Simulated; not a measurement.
System: Ti₃Al.

Input

```
crystal:
  lattice:
    - [2.8609400907, 0.0, 0.0]
    - [-1.4304700453, 2.4776467973, 0.0]
    - [0.0, 0.0, 9.0513401041]
  atoms:
    - { symbol: Ti, position: [0.4483360876, 0.1735042566, 0.0] }
    - { symbol: Ti, position: [0.4089718327, 0.7220378912, 0.751522362] }
    - { symbol: Ti, position: [0.4089718327, 0.7220378912, 0.248477638] }
    - { symbol: Al, position: [0.7856240692, 0.4204161959, 0.5] }
basis:
  ecutwfc: 520.0
kpoints:
  mp_grid: { grid: [15, 15, 6] }
hamiltonian:
  xc: lda
  pseudopotentials: { kind: paw, paw: { folder: soft_1 } }
scf:
  occupations: { method: gaussian, width: 0.15 }
output:
  forces: true
  stress: true
  eigenvalues: true
  write_density: true
  write_potential: true
  elf: true
  volumetric_format: npy
```

Launched as:

```sh
dft run input.yaml --threads 2 --pin off --max-ram 4096MiB --backend cpu --events-out ev --progress --plain --runs-dir out
```

Below, planes, directions and counts refer to the conventional cell (a = 2.86 Å, b = 9.05 Å, c = 2.86 Å, α = 90.00°, β = 120.00°, γ = 90.00°).

Space group Pm; a point of a scan over the structure, not its minimum; a cell that goes back to a database of computed crystals (as listed there, or changed since), not necessarily the ambient phase; computed without spin polarisation; PAW files of the earlier set (soft_1).

The calculation used DFT LDA, scalar-relativistic, plane waves, PAW.

Predict the valence pseudo-density and electron localisation function between the atoms.

Answer. Ti–Al (2.75 Å): the density is about 0.23 e/Å³ at the midpoint; the ELF is about 0.40 at the midpoint.
Al–Al (2.86 Å): ρ at the midpoint is about 0.2 e/Å³; the ELF peaks at about 0.60 between the atoms.
Ti–Al (2.83 Å): ρ is about 0.21 e/Å³ halfway; the ELF is about 0.40 at the midpoint.
Ti–Ti (2.86 Å): ρ is about 0.2 e/Å³ halfway; the ELF is about 0.25 at the midpoint; no shared electron pair shows on this line.

Does the calculation make it a metal, or give it a gap?

Answer. It is metallic or semimetallic at this level of theory: no gap opens.

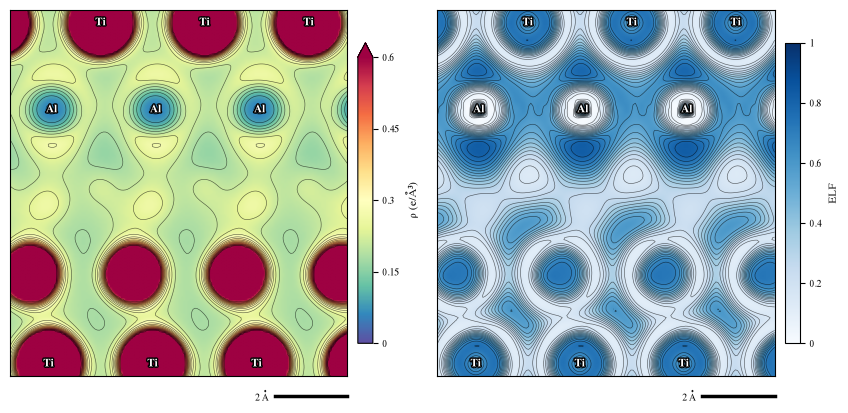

Computed valence pseudo-density and electron localisation function on the (011̄) plane of the conventional cell, in this order. Atoms just off the plane (Ti, 0.5 Å away) can leave unmarked features too.

Time and hardware: the LDA single point behind this (4 atoms in its input) took 1.8 min of wall time on 2 threads of Arm Neoverse N1, with a peak memory of 0.91 GiB. The host was shared with other jobs. The program was a development build.
